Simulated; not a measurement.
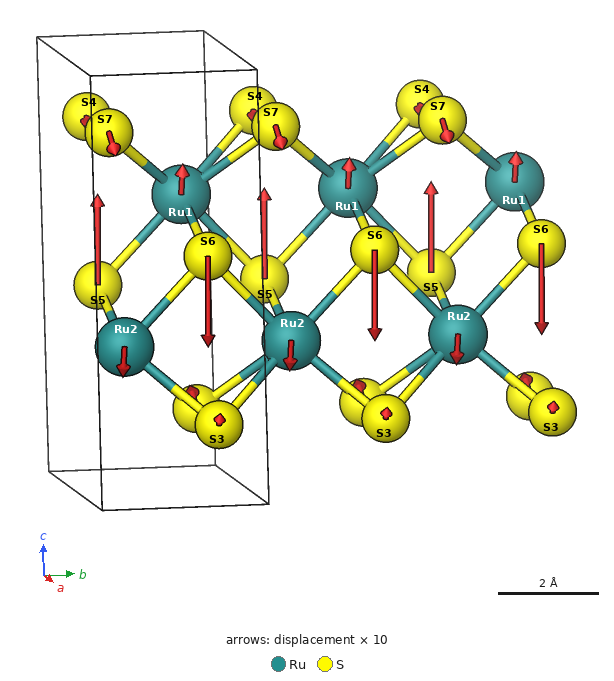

This is a relaxation of crystalline RuS$_{3}$ (a generated structure, set up in P2_1/m) (coarse preliminary run). The starting structure is drawn; red arrows show the displacements (the part carried along by the change of the cell is left out), magnified 10 times.

The picture is a ball-and-stick view of the cell of the calculation, repeated 1 × 3 × 1 with one cell outlined, seen from a free direction.

Case: Hf → Ru on all its sites, cell and atoms relaxed.

All numbers below come from an electronic-structure code, DFT PBEsol, scalar-relativistic, plane waves, PAW. (plane-wave cutoff 420 eV; k-point mesh 4 × 6 × 4; occupations gaussian; smearing width 0.1 eV; no spin polarisation; cell and atoms relaxed; force threshold 0.05 eV/Å; at most 60 steps)

Describe the change and its energy.

Over 3 accepted moves (4 points after the start) the energy falls by 57.8 meV per atom. The largest force component goes from 1.6 to 0.041 eV/Å. The pressure goes from −3.69 to −0.24 GPa. The SCF was repeated once at an unchanged geometry on a basis and grid sized afresh for the cell, which shifted the energy by less than 0.05 meV per atom at most. The largest moves relative to the cell, 0.19 Å, are those of S atoms. Largest moves by element: S 0.19 Å, Ru 0.07 Å. The volume changes by −2.2 %, with a 4.840 → 4.825 Å (−0.3 %), b 3.427 → 3.446 Å (+0.5 %), c 8.721 → 8.519 Å (−2.3 %), β 97.1° → 97.7°. Some distances before and after: Ru–S 2.472 → 2.364 Å, Ru–S 2.568 → 2.653 Å, S–S 2.009 → 2.082 Å, Ru–S 2.476 → 2.423 Å. Among the angles between lasting bonds that change: Ru–S–Ru 140.9° → 131.3°, Ru–S–Ru 87.7° → 93.6°, Ru–S–Ru 87.6° → 90.6°. The space group stays P2_1/m (No. 11).

Limits of the set-up: without a dispersion correction the spacing of layers or molecules that only dispersion holds together is unreliable.

Timing: the PBEsol cell relaxation behind this (8 atoms in its input) took 78 s of wall time on 2 threads of Intel Xeon at 2.5 GHz (Skylake/Cascade Lake), with a peak memory of 0.56 GiB. Command: `dft run input.yaml --threads 2 --pin off --max-ram 5120MiB --backend cpu --events-out ev --progress --plain --runs-dir out`. The host was shared, and the program was a development build.
